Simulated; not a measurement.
## Single-point calculation of GaN (part 2 of 3)

The same run, continued: GaN (slab, 12 atoms in the cell); DFT, PBEsol, plane waves, PAW, spin-polarised; cutoff 420 eV, 8×5×1 k-mesh, Gaussian smearing of 0.05 eV, collinear spins. The structure derives from an entry of the Crystallography Open Database. Some settings of this run were made unusual or wrong on purpose.

Geometry of the input (Å; fractional positions):
```
3.1826  0.0000  0.0000
0.0000  5.1854  0.0000
0.0000  0.0000  23.4311
Ga 0.0000  0.0008  0.3628
N  0.0000  0.6242  0.3628
Ga 0.5000  0.5008  0.4020
N  0.5000  0.1242  0.4020
Ga 0.5000  0.0008  0.4804
N  0.5000  0.6242  0.4804
Ga 0.0000  0.4985  0.5172
N  0.0000  0.1232  0.5183
Ga 0.0000  0.0042  0.6012
N  0.0000  0.6291  0.5986
Ga 0.5000  0.4697  0.6247
N  0.5000  0.1235  0.6353
```

**Output, continued**
```
SCF iter   1: F=—  HF=-24693.600939 eV  |F-HF|=—  |Δ(HF+E_count)|=         —  Δρ=8.21e-2 (↑8.21e-2 ↓7.09e-2)  dr2=1.73e1  dr2_m=1.82e1  M=15.000 μB ∫|m|=15.001 μB  β_m=1.00  ethr=3.10e-3  p=0.000 e·Å  D=1.73e-6 V/Å  ΔV_dip=-0.00 eV  dr2_dipole=8.18e-1  V_vac-E_F(+/−)=2.64/2.64 eV  ⟨swp⟩=8.6  Hψ=10295  notcnv=0  defer=16
efield: sawtooth ramp at fractional position 0.9790 (placed from the atoms, in the widest stretch of the axis that holds none; the zero of the levels goes with the place), width 0.0400; the density the first Hamiltonian is built on has a dipole p = 0.000 e·Å; the dipole correction subtracts the counter field D = 1.73e-6 V/Å, which shifts the + side's vacuum level by -0.00 eV against the − side's; the planar-averaged density in the ramp window peaks in size at 4.0e-6 e/Å³
preconditioner: auto → LDOS  [metal: Δε(μ)=0.011 eV  Ē_g=15.230 eV  σ=0.050 eV  W_gap=0.12  n_scr=56 (ndim 8)  ℏωp=19.6 eV  f_vac=0.590  D(μ)=4.87/eV (n_scr^D=24)]
spin=Collinear: LDOS preconditioning applied to the charge; magnetization (m = ρ↑ − ρ↓) channel mixes plain (no charge-response kernel on spin).
SCF iter   2: F=—  HF=-24730.768627 eV  |F-HF|=—  |Δ(HF+E_count)|=         —  Δρ=8.03e-2 (↑3.76e-2 ↓8.03e-2)  dr2=3.35e1  dr2_m=8.29e0  M=0.000 μB ∫|m|=1.792 μB  β_m=0.30  ethr=3.10e-3  p=-0.006 e·Å  D=-2.75e-3 V/Å  ΔV_dip=0.06 eV  dr2_dipole=3.15e-2  V_vac-E_F(+/−)=7.92/7.85 eV  ⟨swp⟩=2.5  Hψ=4142  notcnv=0  defer=249
Mixer restart at iter 2: flushing history
preconditioner: auto → Resta (q_TF=auto, 2.206 Å⁻¹)  ε∞=2.3  [insulator: Δε(μ)=0.843 eV  Ē_g=17.112 eV  σ=0.050 eV  W_gap=1.00  n_scr=56 (ndim 8)  ℏωp=19.6 eV  f_vac=0.590  D(μ)=0.00/eV (n_scr^D=0)  ε∞_Penn≈2.3  vacuum switching on, ρ_ref=2.1e-2 e/Å³]
spin=Collinear: Resta preconditioning applied to the charge; magnetization (m = ρ↑ − ρ↓) channel mixes plain (no charge-response kernel on spin).
SCF iter   3: F=—  HF=-24728.366348 eV  |F-HF|=—  |Δ(HF+E_count)|=    2.40e0  Δρ=4.26e-2 (↑3.40e-2 ↓4.26e-2)  dr2=4.83e0  dr2_m=4.35e0  M=0.004 μB ∫|m|=1.371 μB  β_m=0.30  ethr=3.10e-3  p=-0.062 e·Å  D=-2.91e-2 V/Å  ΔV_dip=0.68 eV  dr2_dipole=2.36e-4  V_vac-E_F(+/−)=6.70/6.02 eV  ⟨swp⟩=3.8  Hψ=5380  notcnv=0  defer=273  κ⁻¹=1.0e0(r=1)
SCF iter   4: F=—  HF=-24730.181529 eV  |F-HF|=—  |Δ(HF+E_count)|=    1.82e0  Δρ=3.05e-2 (↑3.05e-2 ↓2.38e-2)  dr2=7.18e-1  dr2_m=2.34e0  M=0.050 μB ∫|m|=1.029 μB  β_m=0.30  ethr=3.10e-3  p=-0.058 e·Å  D=-2.72e-2 V/Å  ΔV_dip=0.64 eV  dr2_dipole=6.25e-3  V_vac-E_F(+/−)=5.62/4.98 eV  ⟨swp⟩=2.7  Hψ=3100  notcnv=0  defer=310  κ⁻¹=1.3e-2(r=2)
SCF iter   5: F=—  HF=-24731.480699 eV  |F-HF|=—  |Δ(HF+E_count)|=    1.30e0  Δρ=1.92e-2 (↑1.88e-2 ↓1.92e-2)  dr2=1.79e-1  dr2_m=1.24e0  M=0.001 μB ∫|m|=0.815 μB  β_m=0.30  ethr=6.64e-4  p=-0.005 e·Å  D=-2.32e-3 V/Å  ΔV_dip=0.05 eV  dr2_dipole=1.39e-3  V_vac-E_F(+/−)=5.15/5.09 eV  ⟨swp⟩=2.8  Hψ=3231  notcnv=0  defer=314  κ⁻¹=4.8e-3(r=3)
SCF iter   6: F=—  HF=-24732.172214 eV  |F-HF|=—  |Δ(HF+E_count)|=   6.92e-1  Δρ=1.40e-2 (↑1.40e-2 ↓1.35e-2)  dr2=2.05e-2  dr2_m=6.68e-1  M=0.000 μB ∫|m|=0.644 μB  β_m=0.30  ethr=1.66e-4  p=-0.006 e·Å  D=-2.95e-3 V/Å  ΔV_dip=0.07 eV  dr2_dipole=7.19e-4  V_vac-E_F(+/−)=4.96/4.89 eV  ⟨swp⟩=2.7  Hψ=3118  notcnv=0  defer=315  κ⁻¹=1.5e-3(r=4)
SCF iter   7: F=—  HF=-24732.536906 eV  |F-HF|=—  |Δ(HF+E_count)|=   3.65e-1  Δρ=1.02e-2 (↑1.01e-2 ↓1.02e-2)  dr2=3.51e-3  dr2_m=3.63e-1  M=0.000 μB ∫|m|=0.514 μB  β_m=0.30  ethr=1.89e-5  p=-0.013 e·Å  D=-5.92e-3 V/Å  ΔV_dip=0.14 eV  dr2_dipole=1.14e-5  V_vac-E_F(+/−)=4.94/4.80 eV  ⟨swp⟩=2.2  Hψ=4060  notcnv=0  defer=318  κ⁻¹=1.5e-4(r=5)
SCF iter   8: F=—  HF=-24732.724462 eV  |F-HF|=—  |Δ(HF+E_count)|=   1.88e-1  Δρ=7.55e-3 (↑7.50e-3 ↓7.55e-3)  dr2=1.01e-3  dr2_m=2.00e-1  M=0.000 μB ∫|m|=0.411 μB  β_m=0.30  ethr=3.25e-6  p=-0.014 e·Å  D=-6.71e-3 V/Å  ΔV_dip=0.16 eV  dr2_dipole=6.67e-6  V_vac-E_F(+/−)=4.92/4.77 eV  ⟨swp⟩=2.8  Hψ=3689  notcnv=0  defer=318
Mixer restart at iter 8: flushing history
spin-set hold released at iteration 8 (site moments contracting): the magnetisation degrees of freedom join the quasi-Newton model from the next iteration; the mixer history was flushed
SCF iter   9: F=—  HF=-24732.821211 eV  |F-HF|=—  |Δ(HF+E_count)|=   9.67e-2  Δρ=5.67e-3 (↑5.58e-3 ↓5.67e-3)  dr2=4.90e-4  dr2_m=1.12e-1  M=0.000 μB ∫|m|=0.330 μB  β_m=0.65  ethr=9.35e-7  p=-0.014 e·Å  D=-6.33e-3 V/Å  ΔV_dip=0.15 eV  dr2_dipole=7.04e-7  V_vac-E_F(+/−)=4.92/4.77 eV  ⟨swp⟩=3.0  Hψ=3868  notcnv=0  defer=318
density mixer auto → msr1: gapped (density of states about μ 0.18 of a free-electron gas's, 56 screened modes)
SCF iter  10: F=—  HF=-24732.930117 eV  |F-HF|=—  |Δ(HF+E_count)|=   1.09e-1  Δρ=7.42e-4 (↑7.42e-4 ↓4.29e-4)  dr2=9.76e-4  dr2_m=1.13e-3  M=0.000 μB ∫|m|=0.070 μB  β_m=0.82  ethr=4.54e-7  p=-0.014 e·Å  D=-6.50e-3 V/Å  ΔV_dip=0.15 eV  dr2_dipole=4.09e-6  V_vac-E_F(+/−)=4.91/4.76 eV  ⟨swp⟩=4.0  Hψ=5860  notcnv=0  defer=316
SCF iter  11: F=—  HF=-24732.931777 eV  |F-HF|=—  |Δ(HF+E_count)|=   1.66e-3  Δρ=6.36e-4 (↑3.08e-4 ↓6.36e-4)  dr2=4.17e-3  dr2_m=2.02e-4  M=0.000 μB ∫|m|=0.030 μB  β_m=0.68  ethr=4.54e-7  p=-0.012 e·Å  D=-5.61e-3 V/Å  ΔV_dip=0.13 eV  dr2_dipole=4.50e-8  V_vac-E_F(+/−)=4.92/4.79 eV  ⟨swp⟩=3.0  Hψ=4130  notcnv=0  defer=316
SCF iter  12: F=—  HF=-24732.931210 eV  |F-HF|=—  |Δ(HF+E_count)|=   5.67e-4  Δρ=1.60e-4 (↑1.60e-4 ↓8.33e-5)  dr2=1.44e-4  dr2_m=3.88e-5  M=0.000 μB ∫|m|=0.015 μB  β_m=0.70  ethr=4.54e-7  p=-0.012 e·Å  D=-5.51e-3 V/Å  ΔV_dip=0.13 eV  dr2_dipole=1.49e-5  V_vac-E_F(+/−)=4.90/4.78 eV  ⟨swp⟩=3.0  Hψ=3784  notcnv=0  defer=316
SCF iter  13: F=—  HF=-24732.931256 eV  |F-HF|=—  |Δ(HF+E_count)|=   4.57e-5  Δρ=5.98e-5 (↑5.98e-5 ↓5.62e-5)  dr2=8.29e-5  dr2_m=5.72e-6  M=0.000 μB ∫|m|=0.005 μB  β_m=0.55  ethr=1.33e-7  p=-0.014 e·Å  D=-6.68e-3 V/Å  ΔV_dip=0.16 eV  dr2_dipole=2.68e-5  V_vac-E_F(+/−)=4.92/4.77 eV  ⟨swp⟩=2.2  Hψ=3512  notcnv=0  defer=316
SCF iter  14: F=—  HF=-24732.931286 eV  |F-HF|=—  |Δ(HF+E_count)|=   3.03e-5  Δρ=2.71e-5 (↑2.69e-5 ↓2.71e-5)  dr2=5.42e-7  dr2_m=2.49e-6  M=0.000 μB ∫|m|=0.003 μB  β_m=0.78  ethr=7.67e-8  p=-0.013 e·Å  D=-5.95e-3 V/Å  ΔV_dip=0.14 eV  dr2_dipole=5.76e-8  V_vac-E_F(+/−)=4.91/4.77 eV  ⟨swp⟩=2.0  Hψ=3331  notcnv=0  defer=316
SCF iter  15: F=—  HF=-24732.931291 eV  |F-HF|=—  |Δ(HF+E_count)|=   5.00e-6  Δρ=1.62e-5 (↑1.50e-5 ↓1.62e-5)  dr2=2.96e-6  dr2_m=4.05e-7  M=0.000 μB ∫|m|=0.001 μB  β_m=0.78  ethr=5.02e-10  p=-0.013 e·Å  D=-6.02e-3 V/Å  ΔV_dip=0.14 eV  dr2_dipole=1.14e-7  V_vac-E_F(+/−)=4.91/4.77 eV  ⟨swp⟩=3.0  Hψ=4818  notcnv=0  defer=316
iter 16 did not close the SCF: its close was put off for a magnetic moment that had not settled (scf_convergence_deferred on its scf_iter line)
SCF iter  16: F=-24732.931291 eV  HF=-24732.931291 eV  |F-HF|=6.15e-8  |Δ(HF+E_count)|=   8.51e-8  Δρ=3.27e-6 (↑2.83e-6 ↓3.27e-6)  dr2=6.83e-8  dr2_m=2.18e-8  M=0.000 μB ∫|m|=0.000 μB  β_m=0.74  ethr=9.26e-11  p=-0.013 e·Å  D=-5.99e-3 V/Å  ΔV_dip=0.14 eV  dr2_dipole=1.20e-9  V_vac-E_F(+/−)=4.91/4.77 eV  ⟨swp⟩=15.4  Hψ=14645  notcnv=0
iter 17 did not close the SCF: its close was put off for a magnetic moment that had not settled (scf_convergence_deferred on its scf_iter line)
SCF iter  17: F=-24732.931291 eV  HF=-24732.931291 eV  |F-HF|=1.40e-8  |Δ(HF+E_count)|=   6.44e-9  Δρ=1.66e-6 (↑1.66e-6 ↓1.55e-6)  dr2=1.76e-8  dr2_m=5.83e-9  M=0.000 μB ∫|m|=0.000 μB  β_m=0.72  ethr=6.33e-11  p=-0.013 e·Å  D=-5.98e-3 V/Å  ΔV_dip=0.14 eV  dr2_dipole=1.93e-10  V_vac-E_F(+/−)=4.91/4.77 eV  ⟨swp⟩=3.1  Hψ=8259  notcnv=0
iter 18 did not close the SCF: its close was put off for a magnetic moment that had not settled (scf_convergence_deferred on its scf_iter line)
SCF iter  18: F=-24732.931291 eV  HF=-24732.931291 eV  |F-HF|=4.26e-9  |Δ(HF+E_count)|=   4.43e-9  Δρ=9.02e-7 (↑9.02e-7 ↓5.35e-7)  dr2=5.44e-9  dr2_m=9.60e-10  M=0.000 μB ∫|m|=0.000 μB  β_m=0.62  ethr=1.63e-11  p=-0.013 e·Å  D=-5.99e-3 V/Å  ΔV_dip=0.14 eV  dr2_dipole=1.83e-10  V_vac-E_F(+/−)=4.91/4.77 eV  ⟨swp⟩=2.9  Hψ=7540  notcnv=0
iter 19 did not close the SCF: its close was put off for a magnetic moment that had not settled (scf_convergence_deferred on its scf_iter line)
SCF iter  19: F=-24732.931291 eV  HF=-24732.931291 eV  |F-HF|=5.75e-10  |Δ(HF+E_count)|=  2.95e-10  Δρ=4.71e-7 (↑3.12e-7 ↓4.71e-7)  dr2=9.09e-10  dr2_m=3.85e-10  M=0.000 μB ∫|m|=0.000 μB  β_m=0.59  ethr=5.04e-12  p=-0.013 e·Å  D=-5.98e-3 V/Å  ΔV_dip=0.14 eV  dr2_dipole=8.42e-12  V_vac-E_F(+/−)=4.91/4.77 eV  ⟨swp⟩=2.6  Hψ=6745  notcnv=0
iter 20 did not close the SCF: its close was put off for a magnetic moment that had not settled (scf_convergence_deferred on its scf_iter line)
SCF iter  20: F=-24732.931291 eV  HF=-24732.931291 eV  |F-HF|=2.47e-10  |Δ(HF+E_count)|=  3.24e-10  Δρ=2.68e-7 (↑1.40e-7 ↓2.68e-7)  dr2=2.51e-10  dr2_m=1.15e-10  M=0.000 μB ∫|m|=0.000 μB  β_m=0.57  ethr=1.00e-12  p=-0.013 e·Å  D=-5.98e-3 V/Å  ΔV_dip=0.14 eV  dr2_dipole=1.40e-11  V_vac-E_F(+/−)=4.91/4.77 eV  ⟨swp⟩=1.9  Hψ=6018  notcnv=0
SCF iter  21: F=-24732.931291 eV  HF=-24732.931291 eV  |F-HF|=8.73e-11  |Δ(HF+E_count)|=  9.82e-11  Δρ=8.16e-8 (↑5.29e-8 ↓8.16e-8)  dr2=1.84e-11  dr2_m=1.33e-11  M=0.000 μB ∫|m|=0.000 μB  ethr=1.00e-12  p=-0.013 e·Å  D=-5.98e-3 V/Å  ΔV_dip=0.14 eV  dr2_dipole=2.09e-13  V_vac-E_F(+/−)=4.91/4.77 eV  ⟨swp⟩=1.8  Hψ=5156  notcnv=0
SCF 1 converged in 21 iterations: F = -24732.931291 eV  dr2 = 1.84e-11
  greatest PAW one-centre occupation: 0.996 electrons in one spin orbital (limit 2), on the Ga atom at site 8 (counted from 0), in its partial waves of l = 2
```

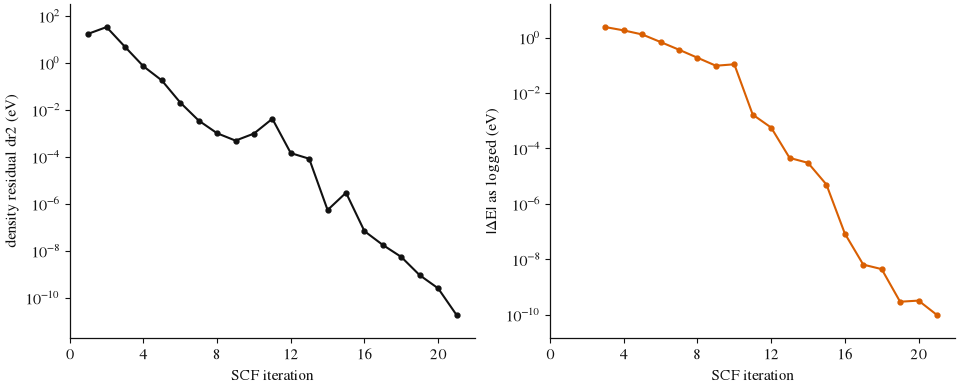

Figure 1. Convergence of the self-consistent field: density residual dr2 and size of the energy change against the SCF iteration. The residual falls unevenly and jumps up by a factor of two or more 2 times on the way down.

```
WARN: the starting moments were not kept: the SCF closed with an absolute magnetisation of 6.3e-6 μB, where they sum to 15 μB in size (12 sites). That is at most 0.1 of that sum. Measured as dr2_m measures the in/out step, that magnetisation stands 4.3e-12 eV from none, at or under the dr2_threshold of 1.0e-7 eV: it is no larger than a step whose dr2_m would equal this threshold. The system may hold no moment; this SCF shows only that its start led to no more than that. To try another start: raise the starting moments (crystal.atoms[].spin, magnetization.per_species, magnetization.initial_magnetization, or on a non-collinear deck that types none of these the spinor_matrix: blocks that start its atoms; where the total moment is fixed, keep their sum and leave initial_magnetization as it is; typed ones take the place of any that the run laid by itself, positive ones on a crystal's lanthanoids without a Hubbard term where scf.initial_density.shell_occupations: [] is typed) or, if the notice of its spin-set hold's release reads "site moments contracting" or "site moments show no strong build", lengthen the hold (scf.mixing.spin_hold: { on: { confirm: 4 } }). Each may lead to a state that holds a moment. A second SCF, from the converged charge density, with the starting moments and any scf.initial_density.shell_occupations laid on it anew, would have followed, and was not run: the deck does not ask for one (magnetization.retry_lost_moments is false, the default). To let it run, set magnetization.retry_lost_moments: true and run the deck again, where that key's refused combinations let it; where memory then withholds it, that run's warning says so.
SCF converged after 21 iterations
Magnetization: 0.0000 μB (54.0000 up, 54.0000 down)
Absolute magnetization: 0.0000 μB (∫|ρ↑−ρ↓|, with the PAW one-centre terms)
Spin contamination: 0.0000 ħ² per cell (⟨S²⟩ above its minimum at these occupations)
Per-site moments (μB) at R_I (Å): [(-4.573009944482492e-8, 0.8025896265874264), (4.3648201144366007e-7, 0.8025896265874264), (-2.4444008883651323e-8, 0.8025896265874264), (-6.562738329591988e-8, 0.8025896265874264), (5.844743020503744e-9, 0.7959871422617331), (-1.329300422905327e-7, 0.7935277291191191), (-2.4040956002525416e-11, 0.7935277291191191), (-3.299022878164294e-7, 0.7959871422617331), (3.955521889992148e-8, 0.7775629956175641), (-2.274808177937663e-7, 0.7815939894961335), (4.204599544690614e-8, 0.7475192251613406), (-1.3513470261341982e-6, 0.7475192251613406)]
Free energy (F): -24732.931291 eV
Harris-Foulkes:  -24732.931291 eV  (|F-HF|=8.73e-11)
Internal energy: -24732.931291 eV  (E = F + TS)
E sigma→0 (E₀):  -24732.931291 eV
Fermi energy:    0.520734 eV
Dipole field:    D = -0.005984 V/Å  (p = -0.012788 e·Å, saw-weighted, corrected)
Work function:   Φ+ = 4.9132 eV   Φ− = 4.7730 eV
```
